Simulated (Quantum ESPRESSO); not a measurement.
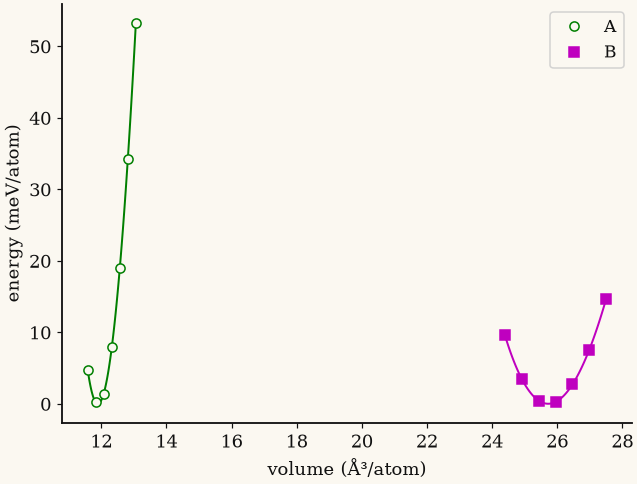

The figure compares two calculations of the energy against volume, each curve from its own zero. The first is for AlFe, space group Pm-3m (No. 221).

The cell holds 2 atoms.

Method: plane-wave DFT, collinear spins; energies at scaled volumes of the given cell, shape and fractions fixed, counted from the fit's minimum, third-order Birch-Murnaghan fit (Quantum ESPRESSO 7.5). Level: PBE, collinear spin.

- k mesh: 9×9×9
- occupations: Fermi–Dirac
- smearing width: 0.05 eV
- potentials: SSSP 1.3 efficiency PBE
- wave cutoff: 870.8 eV
- density cutoff: 10640 eV

In the second, Fe is replaced by Nd on all its sites, which gives NdAl in the same structure. The second calculation uses wave cutoff 748.313 eV and k mesh 7×7×7.

### Which of A and B is the second calculation, and what did the change do?

B. The equilibrium volume rises from 11.89 to 25.72 Å³/atom (+116 %) and the bulk modulus falls from 176 to 42 GPa (−76 %).

For NdAl, limits of the calculation: may lie on a higher state.

V0 and the bulk modulus come from third-order Birch–Murnaghan fits.

Time and hardware: of two timed runs behind this (PBE equation of state; inputs of 2 atoms), the shorter took 15 min of wall time and the longer 19 min, on one thread of Arm Neoverse V1. Launch command: `OMP_NUM_THREADS=1 pw.x -in pw.in > pw.out`. The hosts were shared with other jobs, which can slow a run.
